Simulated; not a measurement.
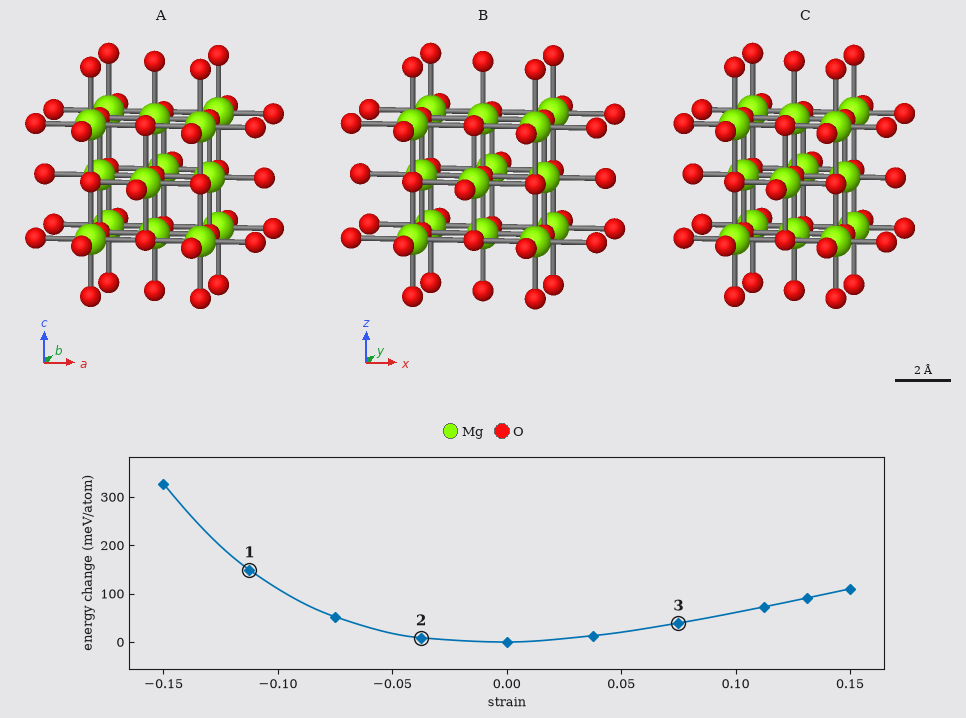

Energy scan for crystalline MgO (Fm-3m), in which the cell is strained along x alone, with the atoms kept at their fractional coordinates. x, y and z are the Cartesian axes of the input. The frames are shuffled; the numbered points of the plot belong to them. Style: ball-and-stick. Shown: the conventional cell (4 times the calculation's cell), along the b axis, with a slight tilt. Lengths and directions refer to the drawn axes.

All numbers below come from DFT PBE, scalar-relativistic, plane waves, PAW. Settings: plane-wave cutoff 420 eV; k-point mesh 10 × 10 × 10; occupations gaussian; smearing width 0.05 eV; no spin polarisation. Energies (free energies at the smearing named) are counted from the cell as listed in its source, which wasn't relaxed.

Q: Which frame belongs to which numbered point?

A: Point 1 is frame C (the strain −0.1125, 149 meV/atom); 2 is frame A (the strain −0.0375, 9 meV/atom); 3 is frame B (the strain 0.075, 39 meV/atom). Of the computed points the lowest is at the strain 0.00, 0 meV/atom. At the ends of the scan the energy is 327 meV/atom (−0.15) and 110 meV/atom (0.15). The unrelaxed reference is under a pressure of −1.7 GPa, which tilts the curve. The distortion takes the space group from Fm-3m to I4/mmm. At the strain −0.15 the cell of the drawing goes a 4.270 → 3.630 Å.

Time and hardware: 10 of the runs behind this (PBE single point; inputs of 2 atoms) took 0.8 to 1.7 s of wall time each (median 1.3 s), on one thread of Arm Neoverse V2 or Intel Xeon Platinum 8488C (Sapphire Rapids). Launch command: `dft run input.yaml --threads 1 --pin off --max-ram 2560MiB --backend cpu --events-out ev --progress --plain --runs-dir out`. The hosts were shared, and the program was a development build.
